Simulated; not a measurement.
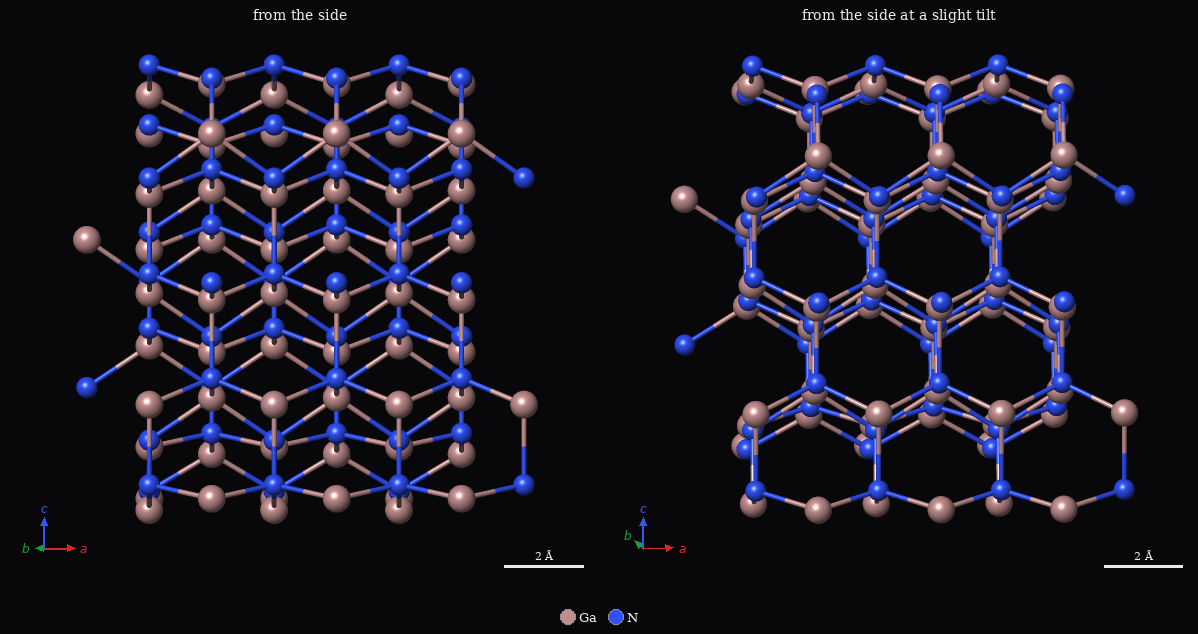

A ball-and-stick picture of a periodic slab, seen from the side and from the side at a slight tilt. The surface normal points up in side views; the vacuum is left out. 3×1 cells are drawn in the plane, with atoms at the edges repeated.

The cell holds 18 Ga, 18 N. The slab was cut from bulk GaN (P6_3mc).

### How far does the slab extend along the normal?

About 11 Å from the lowest to the highest atom.

### Which (hkl) is this?

(2 0 1).

Method used: unnamed code, DFT PBEsol, scalar-relativistic, plane waves, PAW. It ran with plane-wave cutoff 420 eV, k-points on an 8×3×1 grid, Gaussian smearing of 0.05 eV, no spin polarisation.

### Work functions?

6.52 eV at the top and 4.28 eV at the bottom.

The structure comes from a structure as deposited in the Crystallography Open Database, from which, or from its relaxed cell, a slab was cut. The atoms were relaxed in a fixed cell with DFT PBEsol, scalar-relativistic, plane waves, PAW.

Run time: a run of the PBEsol relaxation behind this (36 atoms in its input) took 10 min (wall time) on 4 threads of Intel Xeon 6975P-C (Granite Rapids), with a peak memory of 4.2 GiB. The host was shared with other jobs. The program was a development build.
